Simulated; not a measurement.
Here is a crystal structure:

```
Mo
1.0
     2.90096    0.00000    0.00000
     0.00000    3.20001    0.00000
     0.00000    0.00000    3.34973
Mo
2
Direct
  0.00000 0.00000 0.00000
  0.50000 0.50000 0.50000
```

Work out the structure from the coordinates.

The element is molybdenum. Its lattice is body-centred orthorhombic, its space group Immm (No. 71). The cell holds two atoms. Each Mo has ten Mo at 2.73 to 2.90 Å. Some metal-metal contacts may not be counted. The bonds build a three-dimensional framework.

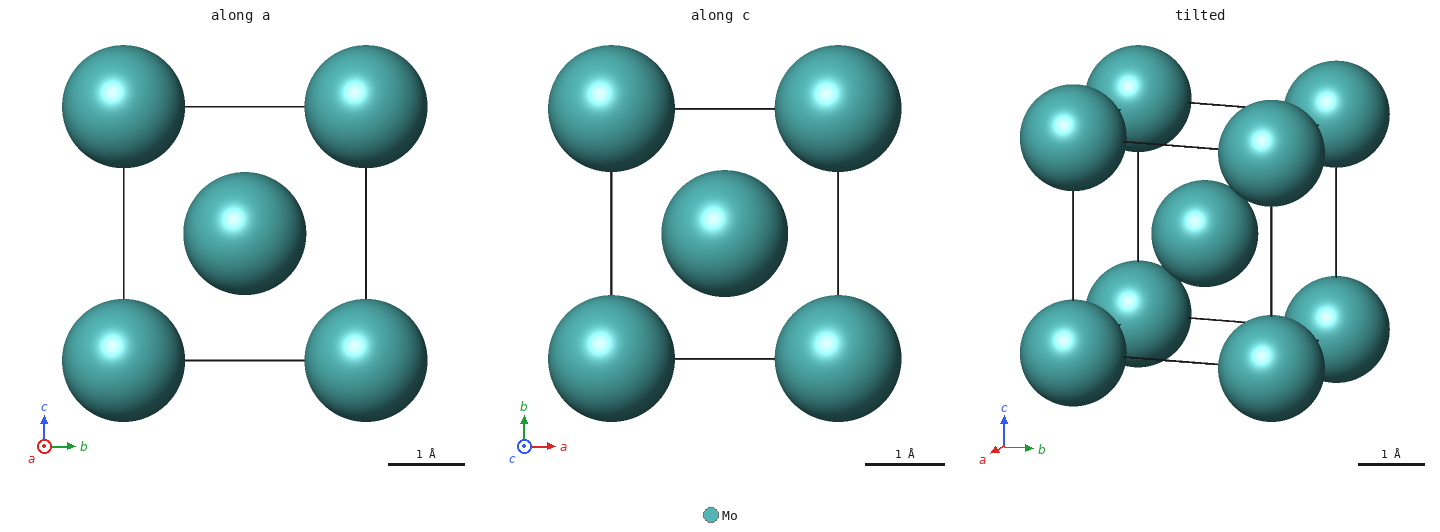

Crystal structure, spheres-only style, seen along the a axis, along the c axis and slightly off an axis. The parallelepiped is the conventional unit cell. Colours: molybdenum teal.

It goes back to a structure based on an entry of the Materials Project. It was relaxed with DFT PBE, scalar-relativistic, plane waves, PAW under a constraint or pressure on the cell, so some stress remains.

At this level of theory the cell isn't at rest (compressed, at 6 GPa), so its distances can differ from those at equilibrium, the more so the softer the solid.

Time and hardware: the PBE cell relaxation behind this (4 atoms in its input) took 53 s on 8 threads of AMD EPYC (Zen 3), with a peak memory of 0.96 GiB. Launch command: `dft run input.yaml --threads 8 --pin off --max-ram 20480MiB --backend cpu --events-out ev --progress --plain --runs-dir out`. The host was shared, and the program was a development build.
